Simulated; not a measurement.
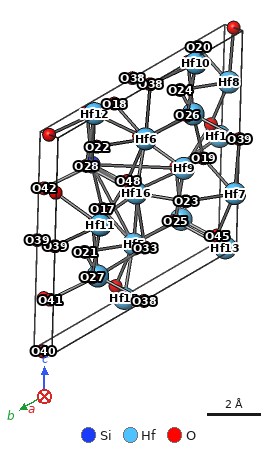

A defect cell of composition Hf15SiO32, before the relaxation. Style: ball-and-stick. Shown: the cell of the calculation (origin shifted), from a free direction.

Case: Si on a Hf site (a), charge +0, atoms relaxed at the host's cell.

Computed with DFT PBE, scalar-relativistic, plane waves, PAW.

Set-up: plane-wave cutoff 420 eV; k-point mesh 2 × 2 × 2; occupations gaussian; smearing width 0.01 eV; mesh shifted by (0.5, 0.5, 0.5); no spin polarisation; atoms relaxed in a fixed cell; force threshold 0.025 eV/Å; at most 45 steps.

```
Si Hf O
1.0
     5.29380   -5.06923   -5.10096
    -5.29380   -5.06923    5.10096
    -5.29380    5.06923   -5.10096
Si Hf O
1 15 32
Cartesian
  0.1727 -3.7194 -3.8768
  -5.1211 1.3499 -3.8768
  -5.1211 -3.7194 1.2242
  -5.1211 -3.7194 -3.8768
  -2.8196 1.3499 -6.4273
  2.4742 -3.7194 -6.4273
  -2.8196 -3.7194 -6.4273
  -2.8196 -3.7194 -1.3263
  -2.4742 -6.4191 1.2242
  -7.7680 -1.3499 1.2242
  -2.4742 -1.3499 1.2242
  -2.4742 -1.3499 -3.8768
  -5.4665 -1.3499 -1.3263
  -0.1727 -6.4191 -1.3263
  -0.1727 -1.3499 -6.4273
  -0.1727 -1.3499 -1.3263
  1.9343 -4.7266 -3.1465
  -3.3595 0.3427 -3.1465
  -3.3595 -4.7266 1.9544
  -3.3595 -4.7266 -3.1465
  -4.5812 0.3427 -5.6970
  -4.5812 0.3427 -0.5960
  -9.8750 0.3427 -0.5960
  -4.5812 -4.7266 -0.5960
  -6.7275 -2.7231 -2.6022
  -6.7275 -2.7231 2.4988
  -6.7275 2.3461 -2.6022
  -1.4336 -2.7231 -2.6022
  -6.5071 -2.7231 -0.0517
  -1.2133 -7.7924 -0.0517
  -1.2133 -2.7231 -5.1527
  -1.2133 -2.7231 -0.0517
  -3.8602 2.7231 -5.1527
  1.4336 -2.3461 -5.1527
  -3.8602 -2.3461 -5.1527
  -3.8602 -2.3461 -0.0517
  1.2133 -2.3461 -2.6022
  1.2133 -2.3461 -7.7032
  1.2133 -7.4153 -2.6022
  -4.0806 -2.3461 -2.6022
  -6.0064 -0.3427 -3.1465
  -0.7126 -5.4119 -3.1465
  -0.7126 -0.3427 -8.2475
  -0.7126 -0.3427 -3.1465
  -7.2281 -0.3427 -0.5960
  -1.9343 -5.4119 -0.5960
  -1.9343 -0.3427 -5.6970
  -1.9343 -0.3427 -0.5960
```

Q: What does the optimiser find from here?

A: Over 8 accepted moves (9 points after the start) the energy falls by 2.608 eV per cell of the calculation. Largest force component: 2.3 eV/Å at the start, 0.008 eV/Å at the end. The line search rejected the trial step at point 7 of the run, counted from 0. O37 moves most: 0.61 Å along [2 3 2]. Largest moves by element: O 0.61 Å, Si 0.26 Å, Hf 0.20 Å. The lattice vectors keep their values. Some distances before and after: Si1–O28 2.280 → 3.059 Å, Hf9–O37 2.280 → 2.928 Å, Hf7–O31 2.280 → 2.695 Å, Si1–O22 2.149 → 1.776 Å. Among the angles between lasting bonds that change: Si1–O37–Hf16 109.9° → 136.6°, Si1–O31–Hf12 108.0° → 130.1°, Hf9–O37–Hf16 126.1° → 106.5°. The run took 6.4 min on 4 threads of AMD EPYC 7B13 (Zen 3), on a shared host, peak memory 3.7 GiB.

Step by step:

```json
{"step": "0", "E − E(0), meV/atom": "0.00", "largest force component, eV/Å": "2.3221", "note": ""}
{"step": "1", "E − E(0), meV/atom": "-21.66", "largest force component, eV/Å": "1.4094", "note": ""}
{"step": "2", "E − E(0), meV/atom": "-33.46", "largest force component, eV/Å": "1.3235", "note": ""}
{"step": "3", "E − E(0), meV/atom": "-42.78", "largest force component, eV/Å": "0.7475", "note": ""}
{"step": "4", "E − E(0), meV/atom": "-51.59", "largest force component, eV/Å": "0.3656", "note": ""}
{"step": "5", "E − E(0), meV/atom": "-54.05", "largest force component, eV/Å": "0.2651", "note": ""}
{"step": "6", "E − E(0), meV/atom": "-54.19", "largest force component, eV/Å": "0.1372", "note": ""}
{"step": "7", "E − E(0), meV/atom": "-54.18", "largest force component, eV/Å": "0.1404", "note": "rejected"}
{"step": "8", "E − E(0), meV/atom": "-54.31", "largest force component, eV/Å": "0.0323", "note": ""}
{"step": "9", "E − E(0), meV/atom": "-54.33", "largest force component, eV/Å": "0.0080", "note": ""}
```

The end point in the same view:

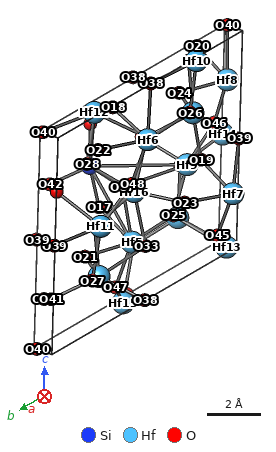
